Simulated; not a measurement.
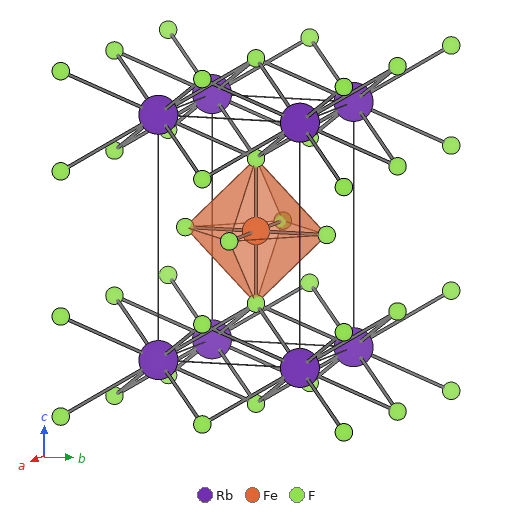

System: RbFeF₄, space group P4/mmm (No. 123). The picture shows the cell.

The given structure:
```yaml
crystal:
  lattice:
    - [3.89406, 0.00000, 0.00000]
    - [0.00000, 3.89406, 0.00000]
    - [0.00000, 0.00000, 6.37808]
  atoms:
    - { symbol: Rb, position: [0.00000, 0.00000, 0.00000] }
    - { symbol: Fe, position: [0.50000, 0.50000, 0.50000] }
    - { symbol: F, position: [0.50000, 0.50000, 0.79595] }
    - { symbol: F, position: [0.50000, 0.50000, 0.20405] }
    - { symbol: F, position: [0.50000, 0.00000, 0.50000] }
    - { symbol: F, position: [0.00000, 0.50000, 0.50000] }
```

Calculation: several magnetic starts of one crystal ranked with cell and atoms relaxed in each order, signs over the magnetic atoms (u up, d down); plane-wave DFT of a periodic cell. Level: PBE.

- cell charge: 0 e
- exact exchange fraction: 0
- potentials: PAW default
- wave cutoff: 420 eV
- k mesh: 10x10x6
- k shift: none
- occupation rule: Gaussian
- occupation width: 0.1 eV

What does the calculation give for the energy above the lowest of each magnetic start? The cases: non-magnetic; ferromagnetic.

Among these starts the lowest is ferromagnetic; non-magnetic is 233 meV/atom higher.

```tsv
magnetic start	energy above the lowest (meV/atom)	largest site moment (μB)	final order
non-magnetic	233	0.000	non-magnetic
ferromagnetic	0	3.896	ferromagnetic
```

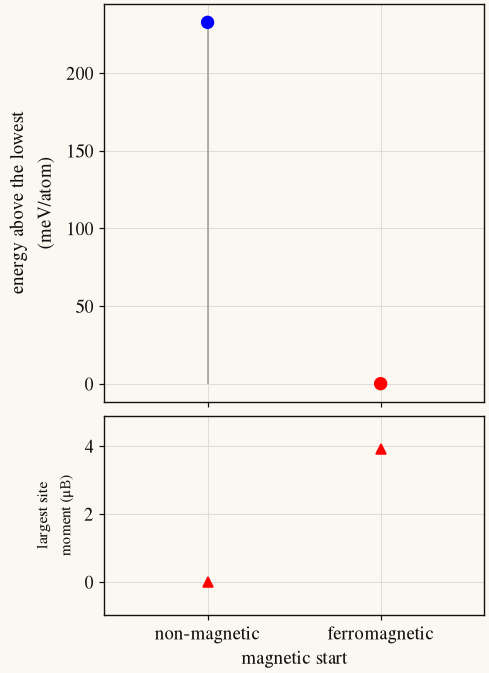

Timing: of two timed runs behind this (PBE cell relaxation; inputs of 6 atoms), the shorter took 2.1 min of wall time and the longer 4.7 min, on one thread of Arm Neoverse V2. Launch command: `dft run input.yaml --threads 1 --pin off --max-ram 2560MiB --backend cpu --events-out ev --progress --plain --runs-dir out`. The hosts were shared, and the program was a development build.
